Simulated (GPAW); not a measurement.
The compound is Sc₂C (space group P-3m1, No. 164), taken as a cell listed in the Materials Project, as set up for an electronic-structure calculation.

```
Sc C
1.0
     3.33284    0.00000    0.00000
    -1.66642    2.88632    0.00000
     0.00000    0.00000    5.64987
Sc C
2 1
Direct
  0.33333 0.66667 0.28244
  0.66667 0.33333 0.71756
  0.00000 0.00000 0.50000
```

Describe the stacking along c, with columns A (0, 0), B (1/3, 2/3), C (2/3, 1/3) of the hexagonal mesh.

Sc(B) – C(A) – Sc(C) (three layers in 5.65 Å).

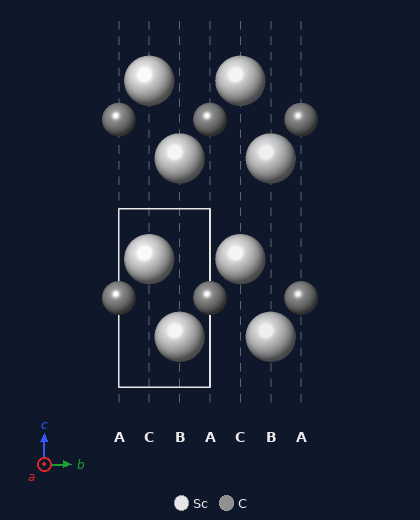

Projection along an edge of the hexagonal mesh, stacking direction c upwards. The dashed lines mark the three columns A (0, 0), B (1/3, 2/3) and C (2/3, 1/3). The sequence starts with the first layer at or above the cell's origin.

Cost: a run of the PBE single point behind this (3 atoms in its input) needed 85 s (wall time) on one thread of Arm Neoverse V1. The host was shared with other jobs, which can slow a run.
